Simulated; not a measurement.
System: InP, space group P6_3mc (No. 186), 4 atoms in the cell.

```xyz
4
Lattice="4.2075 0.0000 0.0000 -2.1037 3.6438 0.0000 0.0000 0.0000 6.9021" Properties=species:S:1:pos:R:3 pbc="T T T"
In    2.1037    1.2146    3.4517
In    0.0000    2.4292    0.0007
P     2.1037    1.2146    6.0387
P     0.0000    2.4292    2.5876
```

Computed with an electronic-structure code: DFT PBE, scalar-relativistic, plane waves, PAW, no spin polarisation, 12×12×6 k mesh, 420 eV cutoff, Gaussian smearing of 0.02 eV.

Predict the main features of the band structure. The path is Γ–M–K–Γ–A–L–H–A|L–M|H–K.

The material is gapped. The gap along this path is 0.50 eV and direct: both edges lie at Γ. Two bands meet at the valence-band top at Γ: it is doubly degenerate (spin aside). The next level lies only 0.09 eV lower. The top valence band spans 2.2 eV and the lowest conduction band 2.8 eV. The direct gaps are 0.50 eV at Γ, 2.81 eV at M and 4.87 eV at K.

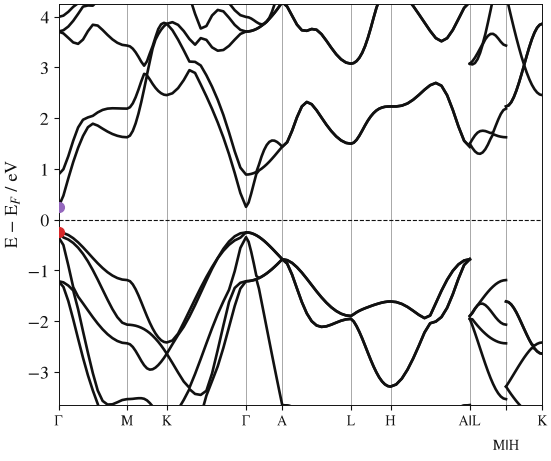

Band structure. Energies are counted from the Fermi level.

A run of the PBE single point behind this (4 atoms in its input) took 79 s of wall time on one thread of AMD EPYC 9R14 (Zen 4). Launch command: `dft run input.yaml --threads 1 --pin off --max-ram 2560MiB --backend cpu --events-out ev --progress --plain --runs-dir out`. The host was shared, so the time is rough. The program was a development build.
